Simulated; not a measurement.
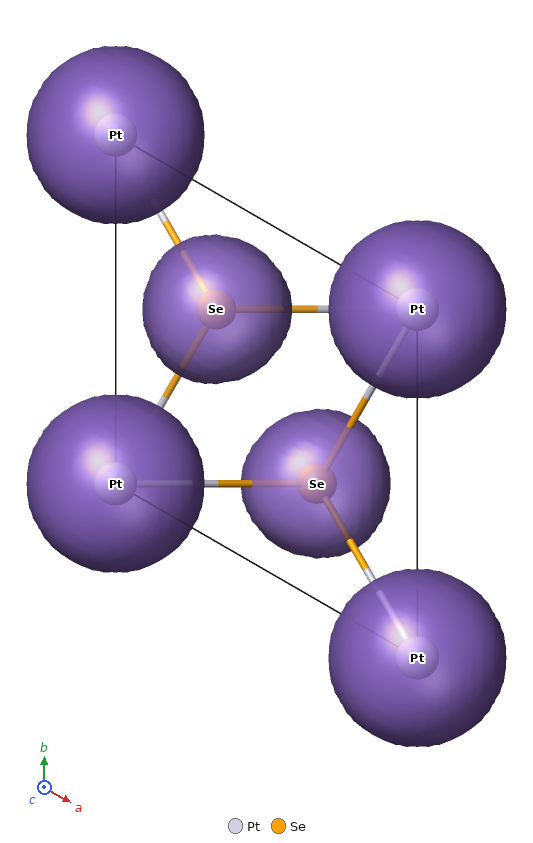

*PtSe$_{2}$. Isosurface of the valence electron density at 1 e/Å³ (purple), seen along the c axis. Sticks mark near contacts.*

Space group P-3m1.

Level of theory: DFT PBE+D3(BJ), scalar-relativistic, plane waves, PAW.

Core electrons are frozen (PAW), and the valence fields are smoothed inside the atomic spheres.

```
CELL_PARAMETERS angstrom
3.77170 0.00000 0.00000
-1.88585 3.26639 0.00000
0.00000 0.00000 4.82183
ATOMIC_POSITIONS crystal
Pt 0.00000 0.00000 0.00000
Se 0.33333 0.66667 0.26554
Se 0.66667 0.33333 0.73446
```

Question: How is the density connected at this value?

Answer: At this value the density breaks into separate islands; it holds about 70 % of the electrons treated as valence (semicore included). It bridges none of the near contacts. It is pinched off along the sampled Pt–Se (2.53 Å) contacts. On the grid the lowest density along these lines, outside the cores, is 0.56 e/Å³ (Pt–Se, 2.53 Å).

Question: Metal or insulator at this level of theory?

Answer: It has no gap at the Fermi level in this calculation; for some compounds with open d or f shells that is a failure of the functional, or of the magnetic order tried, and not a property.

Timing: a run of the PBE+D3(BJ) cell relaxation behind this (3 atoms in its input) took 1.7 min of wall time on one thread of AMD EPYC 7R43 (Zen 3). Launch command: `dft run input.yaml --threads 1 --pin off --max-ram 2560MiB --backend cpu --events-out ev --progress --plain --runs-dir out`. The host was shared, and the program was a development build.
